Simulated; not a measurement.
Read the following structure.

```
CELL_PARAMETERS angstrom
2.39580 0.00000 0.00000
0.00000 2.39580 0.00000
0.00000 0.00000 2.39580
ATOMIC_POSITIONS crystal
Rh 0.00000 0.00000 0.00000
```

Question: What does this file describe?

Answer: The element is rhodium. The lattice is primitive cubic and the space group Pm-3m (No. 221). Prototype: simple cubic (α-Po type). The cell holds one atom. Each Rh is bonded to six Rh in an octahedral arrangement at 2.40 Å. The bonds build a three-dimensional framework.

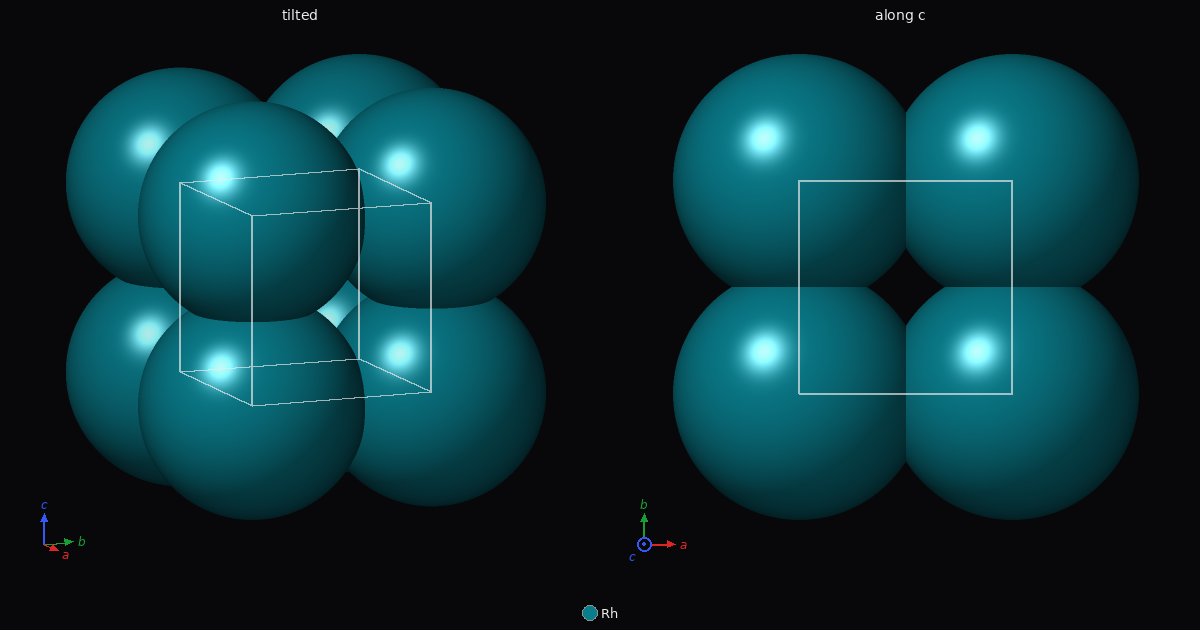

View slightly off an axis and along the c axis, drawn as a space-filling model. Thin lines show the conventional unit cell, with boundary atoms drawn in all their periodic places.

The structure was taken from a structure as deposited in the Crystallography Open Database. The cell was then strained or its atoms displaced on purpose. It was run through an electronic-structure code as a DFT input.

At this level of theory the run's own cell isn't at rest (compressed, at 37 GPa), so its distances can differ from those at equilibrium, the more so the softer the solid.

Time and hardware: a run of the PBEsol single point behind this needed 4.6 s of wall time on one thread of Intel Xeon Platinum 8375C (Ice Lake), with a peak memory of 0.4 GiB. The host was shared, so the time is rough. The program was a development build.
